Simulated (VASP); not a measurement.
# Run report: SiC, geometry relaxation

- system: SiC (F-43m, 2 atoms in the cell)
- method: Kohn-Sham DFT of a periodic cell, PBE, VASP PAW PBE potentials, soft, no spin polarisation (VASP 6.6.1)

The structure derives from an entry of the Crystallography Open Database.

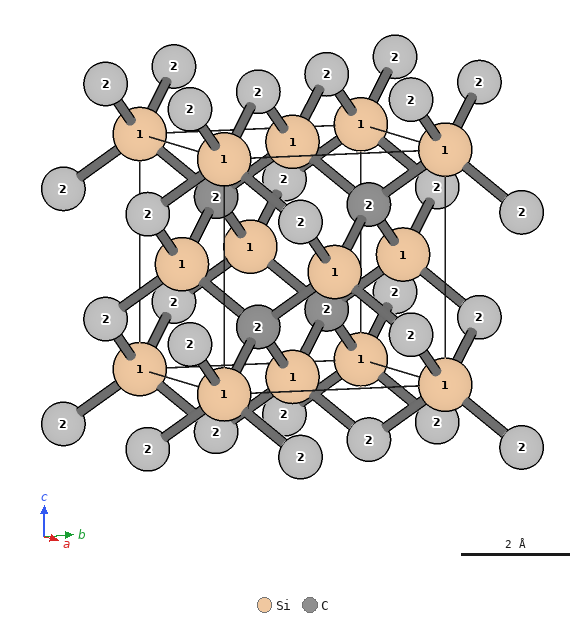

Figure 1. The input geometry (ball-and-stick view of the cell 4 times as large as that of the calculation, set on its symmetry axes, seen slightly off an axis; neighbours outside the cell are drawn fainter; atoms are numbered from 1 in the order of the input). Near neighbours in the crystal (not all of them lie inside the picture): Si has 4 C at 1.91 Å; C has 4 Si at 1.91 Å.

INCAR:
```
SYSTEM = SiC
  PREC = Accurate
  ENCUT = 300
  EDIFF = 1E-7
  ISMEAR = 0
  SIGMA = 0.03
  LREAL = .FALSE.
  LASPH = .TRUE.
  NELM = 80
  ALGO = Fast
  ISIF = 2
  LWAVE = .FALSE.
  LCHARG = .FALSE.
  GGA = PE
  IBRION = 2
  NSW = 40
  EDIFFG = -0.01
```

KPOINTS:
```
Automatic mesh
0
G
  5 5 5
  0 0 0
```

POSCAR:
```
SiC                                     
1.0
    0.0000000000      2.2016432710      2.2016432710
    2.2016432710      0.0000000000      2.2016432710
    2.2016432710      2.2016432710      0.0000000000
  Si              C             
     1     1
Direct
     0.0000000000000000    0.0000000000000000    0.0000000000000000
     0.2500000000000000    0.2500000000000000    0.2500000000000000
```

Launch command:
```bash
cat potpaw_PBE.64/Si/POTCAR potpaw_PBE.64/C_s/POTCAR > POTCAR
mpirun -np 1 vasp_std > vasp.out
```

OSZICAR:
```
N       E                     dE             d eps       ncg     rms          rms(c)
DAV:   1     0.967240723033E+01    0.96724E+01   -0.29255E+03   160   0.523E+02
DAV:   2    -0.164698416216E+02   -0.26142E+02   -0.24767E+02   208   0.149E+02
DAV:   3    -0.168092435433E+02   -0.33940E+00   -0.33940E+00   216   0.172E+01
DAV:   4    -0.168107708731E+02   -0.15273E-02   -0.15273E-02   216   0.996E-01
DAV:   5    -0.168107715795E+02   -0.70644E-06   -0.70644E-06   208   0.212E-02    0.105E+01
RMM:   6    -0.150031303937E+02    0.18076E+01   -0.23251E+00   161   0.168E+01    0.888E+00
RMM:   7    -0.150166080308E+02   -0.13478E-01   -0.13716E+00   161   0.811E+00    0.466E+00
RMM:   8    -0.150099484848E+02    0.66595E-02   -0.66569E-02   160   0.283E+00    0.160E+00
RMM:   9    -0.150098777607E+02    0.70724E-04   -0.14330E-02   170   0.149E+00    0.329E-01
RMM:  10    -0.150101533950E+02   -0.27563E-03   -0.10464E-02   164   0.113E+00    0.293E-01
RMM:  11    -0.150098438762E+02    0.30952E-03   -0.17142E-03   161   0.643E-01    0.117E-01
RMM:  12    -0.150097552830E+02    0.88593E-04   -0.51786E-04   169   0.224E-01    0.352E-02
RMM:  13    -0.150097470796E+02    0.82034E-05   -0.96386E-05   160   0.112E-01    0.118E-02
RMM:  14    -0.150097479249E+02   -0.84532E-06   -0.13931E-05   169   0.547E-02    0.150E-02
RMM:  15    -0.150097482513E+02   -0.32642E-06   -0.31376E-06   162   0.169E-02    0.157E-02
RMM:  16    -0.150097483625E+02   -0.11117E-06   -0.73404E-07   160   0.123E-02    0.109E-02
RMM:  17    -0.150097483807E+02   -0.18200E-07   -0.13029E-06   160   0.164E-02    0.130E-02
RMM:  18    -0.150097485629E+02   -0.18223E-06   -0.66321E-07   148   0.573E-03    0.161E-02
RMM:  19    -0.150097485520E+02    0.10887E-07   -0.38493E-08   119   0.275E-03
   1 F= -.15009749E+02 E0= -.15009749E+02  d E =-.150097E+02
```

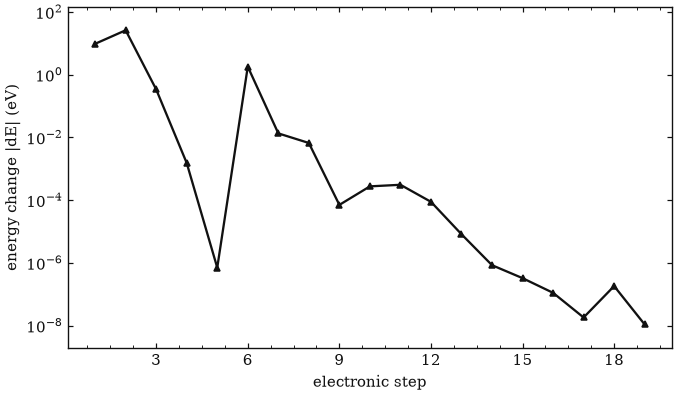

Figure 2. Convergence of the self-consistent field: energy change |dE| against the electronic step. It takes 19 electronic steps. The density is held fixed in the first few steps, and dE rises again when its update begins.

Parts of OUTCAR:
```
SYSTEM = SiC
   PREC = Accurate
   ENCUT = 300
   EDIFF = 1E-7
   ISMEAR = 0
   LREAL = .FALSE.
   LASPH = .TRUE.
   NELM = 80
   ISIF = 2
   GGA = PE
   IBRION = 2
   NSW = 40
   EDIFFG = -0.01

 ion  position               nearest neighbor table
   1  0.000  0.000  0.000-   2 1.91   2 1.91   2 1.91   2 1.91
   2  0.250  0.250  0.250-   1 1.91   1 1.91   1 1.91   1 1.91

  LATTYP: Found a face centered cubic cell.
 ALAT       =     4.4032865420

  Lattice vectors:

 A1 = (   0.0000000000,   2.2016432710,   2.2016432710)
 A2 = (   2.2016432710,   0.0000000000,   2.2016432710)
 A3 = (   2.2016432710,   2.2016432710,   0.0000000000)

Analysis of symmetry for initial positions (statically):
=====================================================================
 Subroutine PRICEL returns:
 Original cell was already a primitive cell.

 Routine SETGRP: Setting up the symmetry group for a
 face centered cubic supercell.

 Subroutine GETGRP returns: Found 24 space group operations
 (whereof 24 operations were pure point group operations)
 out of a pool of 48 trial point group operations.

The static configuration has the point symmetry T_d .

Analysis of symmetry for dynamics (positions and initial velocities):
=====================================================================
 Subroutine PRICEL returns:
 Original cell was already a primitive cell.

 Routine SETGRP: Setting up the symmetry group for a
 face centered cubic supercell.

 Subroutine GETGRP returns: Found 24 space group operations
 (whereof 24 operations were pure point group operations)
 out of a pool of 48 trial point group operations.

The dynamic configuration has the point symmetry T_d .

 Subroutine INISYM returns: Found 24 space group operations
 (whereof 24 operations are pure point group operations),
 and found     1 'primitive' translations

----------------------------------------------------------------------------------------

                                     Primitive cell

  volume of cell :      21.3438

  direct lattice vectors                    reciprocal lattice vectors
     0.000000000  2.201643271  2.201643271    -0.227103095  0.227103095  0.227103095
     2.201643271  0.000000000  2.201643271     0.227103095 -0.227103095  0.227103095
     2.201643271  2.201643271  0.000000000     0.227103095  0.227103095 -0.227103095

  length of vectors
     3.113593773  3.113593773  3.113593773     0.393354098  0.393354098  0.393354098

  position of ions in fractional coordinates (direct lattice)
     0.000000000  0.000000000  0.000000000
     0.250000000  0.250000000  0.250000000

  ion indices of the primitive-cell ions
   primitive index   ion index
                 1           1
                 2           2

----------------------------------------------------------------------------------------

 KPOINTS: Automatic mesh

Automatic generation of k-mesh.
 Grid dimensions read from file:
 generate k-points for:    5    5    5

 Generating k-lattice:

  Cartesian coordinates                     Fractional coordinates (reciprocal lattice)
    -0.045420619  0.045420619  0.045420619     0.200000000  0.000000000  0.000000000
     0.045420619 -0.045420619  0.045420619     0.000000000  0.200000000  0.000000000
     0.045420619  0.045420619 -0.045420619     0.000000000  0.000000000  0.200000000

  Length of vectors
     0.078670820  0.078670820  0.078670820

  Shift w.r.t. Gamma in fractional coordinates (k-lattice)
     0.000000000  0.000000000  0.000000000

 Subroutine IBZKPT returns following result:
 ===========================================

 Found     10 irreducible k-points:

 Following reciprocal coordinates:
            Coordinates               Weight
  0.000000  0.000000  0.000000      1.000000
  0.200000  0.000000  0.000000      8.000000
  0.400000  0.000000  0.000000      8.000000
  0.200000  0.200000  0.000000      6.000000
  0.400000  0.200000  0.000000     24.000000
 -0.400000  0.200000  0.000000     24.000000
 -0.200000  0.200000  0.000000     12.000000
  0.400000  0.400000  0.000000      6.000000
 -0.400000  0.400000  0.000000     12.000000
 -0.400000  0.400000  0.200000     24.000000
   k-points           NKPTS =     10   k-points in BZ     NKDIM =     10   number of bands    NBANDS=      8
   number of dos      NEDOS =    301   number of ions     NIONS =      2
   total plane-waves  NPLWV =   5832
   dimension x,y,z NGX =    18 NGY =   18 NGZ =   18
   dimension x,y,z NGXF=    36 NGYF=   36 NGZF=   36
   ions per type =               1   1
   NGX,Y,Z   is equivalent  to a cutoff of   9.61,  9.61,  9.61 a.u.
   NGXF,Y,Z  is equivalent  to a cutoff of  19.22, 19.22, 19.22 a.u.
 SYSTEM =  SiC
   PREC   = accura    normal or accurate (medium, high low for compatibility)
   ISTART =      0    job   : 0-new  1-cont  2-samecut
   ICHARG =      2    charge: 1-file 2-atom 10-const
   ISPIN  =      1    spin polarized calculation?
   LNONCOLLINEAR =      F non collinear calculations
   LSORBIT =      F    spin-orbit coupling
   LASPH  =      T    aspherical Exc in radial PAW
   ENCUT  =  300.0 eV  22.05 Ry    4.70 a.u.   4.40  4.40  4.40*2*pi/ulx,y,z
   NELM   =     80;   NELMIN=  2; NELMDL= -5     # of ELM steps
   EDIFF  = 0.1E-06   stopping-criterion for ELM
   LREAL  =      F    real-space projection
   EDIFFG = -.1E-01   stopping-criterion for IOM
   NSW    =     40    number of steps for IOM
   IBRION =      2    ionic relax: 0-MD 1-quasi-New 2-CG
   NFREE  =      1    steps in history (QN), initial steepest desc. (CG)
   ISIF   =      2    stress and relaxation
   ISYM   =      2    0-nonsym 1-usesym 2-fastsym
   POTIM  = 0.5000    time-step for ionic-motion
   TEBEG  =    0.0;   TEEND  =   0.0 temperature during run
   PSTRESS=    0.0 pullay stress
   NELECT =       8.0000    total number of electrons
   NUPDOWN=      -1.0000    fix difference up-down
   EMIN   =  10.00;   EMAX   =-10.00  energy-range for DOS
   EFERMI =   0.00;   METHOD = LEGACY
   ISMEAR =     0;   SIGMA  =   0.03  broadening in eV -4-tet -1-fermi 0-gaus
   EFERMI_NEDOS =   21; number of points for ismear=-14 and -15
   IALGO  =     68    algorithm
   IMIX   =      4    mixing-type and parameters
     AMIX     =   0.40;   BMIX     =  1.00
     AMIX_MAG =   1.60;   BMIX_MAG =  1.00
  volume/ion in A,a.u.               =      10.67        72.02
  Fermi-wavevector in a.u.,A,eV,Ry     =   1.180360  2.230557 18.956319  1.393250
  Thomas-Fermi vector in A             =   2.316654
   LORBIT       =      0    0 simple, 1 ext, 2 COOP (PROOUT), +10 PAW based schemes
   GGA     = PE    functional components
   LHFCALC =     F    Hartree Fock is set to
   AEXX    =    0.0000 exact exchange contribution
   IVDW    =     0    specifies the selected vdW correction
   LEPSILON=     F    determine dielectric tensor
   LRPA    =     F    only Hartree local field effects (RPA)
 conjugate gradient relaxation of ions
 non-spin polarized calculation
 RMM-DIIS sequential band-by-band and
 Gauss-broadening in eV      SIGMA  =   0.03
  energy-cutoff  :      300.00
  volume of cell :       21.34
 maximum number of plane-waves:       262
 NGX is ok and might be reduce to    18
   NGX =  9   NGY =  9   NGZ =  9

 number of electron       7.9999999 magnetization

 Free energy of the ion-electron system (eV)
  ---------------------------------------------------
  ext. energy  EPLUGINS =         0.00000000
  ---------------------------------------------------
  free energy    TOTEN  =       -15.00974855 eV

  energy without entropy =      -15.00974855  energy(sigma->0) =      -15.00974855

 E-fermi :   8.3865     XC(G=0): -11.2085     alpha+bet :-16.3460

 val. band max:        8.1794843566   @ k =   0.0000   0.0000   0.0000
 cond. band min:      10.0114688521   @ k =   0.4000   0.4000   0.0000
 fundamental gap:      1.8319844955
 Fermi energy:         8.3865423114

 k-point     1 :       0.0000    0.0000    0.0000
  band No.  band energies     occupation
      1      -6.9937      2.00000
      2       8.1795      2.00000
      3       8.1795      2.00000
      4       8.1795      2.00000
      5      14.0471      0.00000
      6      15.2662      0.00000
      7      15.2662      0.00000
      8      15.2662      0.00000

 k-point     2 :       0.2000    0.0000    0.0000
  band No.  band energies     occupation
      1      -6.2398      2.00000
      2       5.0795      2.00000
      3       7.7401      2.00000
      4       7.7401      2.00000
      5      14.1033      0.00000
      6      15.8727      0.00000
      7      15.8727      0.00000
      8      16.6754      0.00000

 k-point     3 :       0.4000    0.0000    0.0000
  band No.  band energies     occupation
      1      -4.2325      2.00000
      2       0.8032      2.00000
      3       7.2075      2.00000
      4       7.2075      2.00000
      5      13.4257      0.00000
      6      15.4364      0.00000
      7      15.4364      0.00000
      8      18.0306      0.00000

 k-point     4 :       0.2000    0.2000    0.0000
  band No.  band energies     occupation
      1      -5.9871      2.00000
      2       5.7756      2.00000
      3       6.7565      2.00000
      4       6.7565      2.00000
      5      13.0025      0.00000
      6      15.0480      0.00000
      7      17.5590      0.00000
      8      17.5590      0.00000

 k-point     5 :       0.4000    0.2000    0.0000
  band No.  band energies     occupation
      1      -4.3518      2.00000
      2       2.4036      2.00000
      3       5.6007      2.00000
      4       6.1611      2.00000
      5      12.4197      0.00000
      6      15.5765      0.00000
      7      17.4327      0.00000
      8      17.9691      0.00000

 k-point     6 :      -0.4000    0.2000    0.0000
  band No.  band energies     occupation
      1      -3.0872      2.00000
      2       0.5117      2.00000
      3       4.5023      2.00000
      4       6.5361      2.00000
      5      12.9047      0.00000
      6      16.1935      0.00000
      7      17.0418      0.00000
      8      19.0738      0.00000

 k-point     7 :      -0.2000    0.2000    0.0000
  band No.  band energies     occupation
      1      -5.0378      2.00000
      2       3.4177      2.00000
      3       5.0124      2.00000
      4       7.5294      2.00000
      5      14.5774      0.00000
      6      15.9231      0.00000
      7      16.3502      0.00000
      8      17.0862      0.00000

 k-point     8 :       0.4000    0.4000    0.0000
  band No.  band energies     occupation
      1      -3.2327      2.00000
      2       1.7746      2.00000
      3       5.2536      2.00000
      4       5.2536      2.00000
      5      10.0115      0.00000
      6      12.7104      0.00000
      7      21.0876      0.00000
      8      21.8375      0.00000

 k-point     9 :      -0.4000    0.4000    0.0000
  band No.  band energies     occupation
      1      -2.0548      2.00000
      2       0.8188      2.00000
      3       3.1737      2.00000
      4       5.4220      2.00000
      5      10.8701      0.00000
      6      14.7297      0.00000
      7      20.3878      0.00000
      8      21.0559      0.00000

 k-point    10 :      -0.4000    0.4000    0.2000
  band No.  band energies     occupation
      1      -2.6490      2.00000
      2       1.4838      2.00000
      3       3.4365      2.00000
      4       4.7884      2.00000
      5      13.0529      0.00000
      6      16.2390      0.00000
      7      16.7286      0.00000
      8      20.2644      0.00000

------------------------ aborting loop because EDIFF is reached ----------------------------------------

  FORCE on cell =-STRESS in cart. coord.  units (eV):
  Direction    XX          YY          ZZ          XY          YZ          ZX
  --------------------------------------------------------------------------------------
  -------------------------------------------------------------------------------------
  Total       -0.5383113     -0.5383113     -0.5383113     -0.0000000      0.0000000      0.0000000
  in kB      -40.4085448    -40.4085448    -40.4085448     -0.0000000      0.0000000      0.0000000
  external PRESSURE =     -40.4085448 kB  Pullay stress =       0.0000000 kB

 VOLUME and BASIS-vectors are now :
 -----------------------------------------------------------------------------
  energy-cutoff  :      300.00
  volume of cell :       21.34
      direct lattice vectors                 reciprocal lattice vectors
     0.000000000  2.201643271  2.201643271    -0.227103095  0.227103095  0.227103095
     2.201643271  0.000000000  2.201643271     0.227103095 -0.227103095  0.227103095
     2.201643271  2.201643271  0.000000000     0.227103095  0.227103095 -0.227103095

 POSITION                                       TOTAL-FORCE (eV/Angst)
 -----------------------------------------------------------------------------------
      0.00000      0.00000      0.00000        -0.000000     -0.000000     -0.000000
      1.10082      1.10082      1.10082         0.000000      0.000000      0.000000
 -----------------------------------------------------------------------------------
    total drift:                                0.000000      0.000000      0.000000

  FREE ENERGIE OF THE ION-ELECTRON SYSTEM (eV)
  ---------------------------------------------------
  free  energy   TOTEN  =       -15.0097485520 eV

  energy  without entropy=      -15.0097485520  energy(sigma->0) =      -15.00974855

 reached required accuracy - stopping structural energy minimisation
```

CONTCAR:
```
SiC
   1.00000000000000
     0.0000000000000000    2.2016432710000000    2.2016432710000000
     2.2016432710000000    0.0000000000000000    2.2016432710000000
     2.2016432710000000    2.2016432710000000    0.0000000000000000
  Si              C
     1     1
Direct
     0.0000000000000000    0.0000000000000000    0.0000000000000000
     0.2500000000000000    0.2500000000000000    0.2500000000000000

  0.00000000E+00  0.00000000E+00  0.00000000E+00
  0.00000000E+00  0.00000000E+00  0.00000000E+00
```

Key numbers:

- outcome: converged
- space group (tolerance 0.01 Å): F-43m (216)
- electrons treated: 8
- free energy: −15.0097 eV
- Fermi energy: 8.387 eV
- gap on the k-point mesh: 1.83 eV
- pressure: −4.04 GPa
- final volume: 21.34 Å³
- largest force (length of the vector): under 0.001 eV/Å
- hardware: 1 thread of Intel Xeon (Granite Rapids), 64 GiB of memory available, shared host
- wall time: 1.7 s
- peak memory: 0.11 GiB
